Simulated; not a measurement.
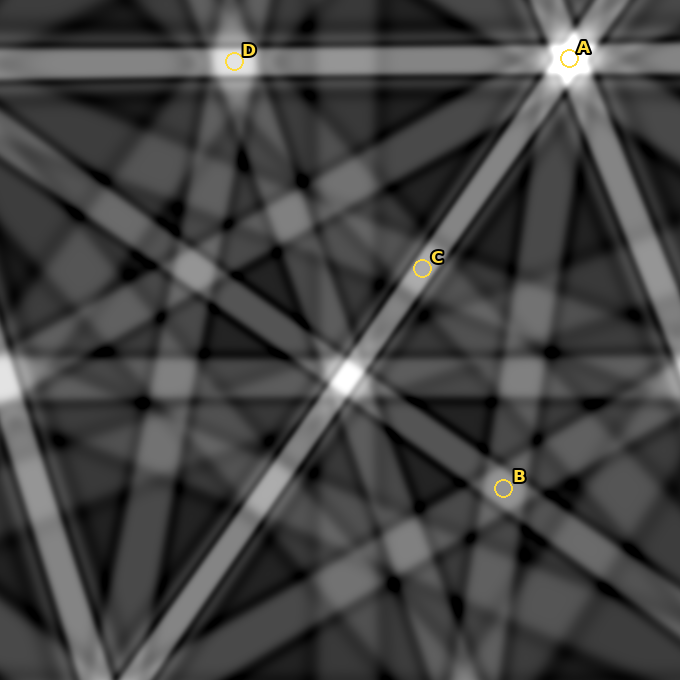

Simulated Kikuchi (electron backscatter) pattern at 20 kV: kinematic bands of width 2θ(Bragg) in gnomonic projection, seen from the camera side; the frame spans ±31° from its centre. Crystal: Ta, space group Im-3m (No. 229), a = 3.32 Å. Structure: coordinates from a relaxation with the program, DFT, PBE, plane waves (420 eV) with PAW, scalar-relativistic.

Pole A is [11-1] and pole B is [210].

> Index the poles C and D.

C is [33-1], 22.0° from A and 22.6° from B. D is [13-1], 29.5° from A and 47.6° from B.

> Which band joins A and B, and how wide is it?

It comes from the planes common to both zones. The strongest order is 1 -2 -1 with d = 1.356 Å, so the band is 2θ = 3.6° wide (λ = 0.0859 Å).

Time and hardware: the PBE relaxation behind this took 5.7 s on one thread (processor not recorded). The program was a development build.
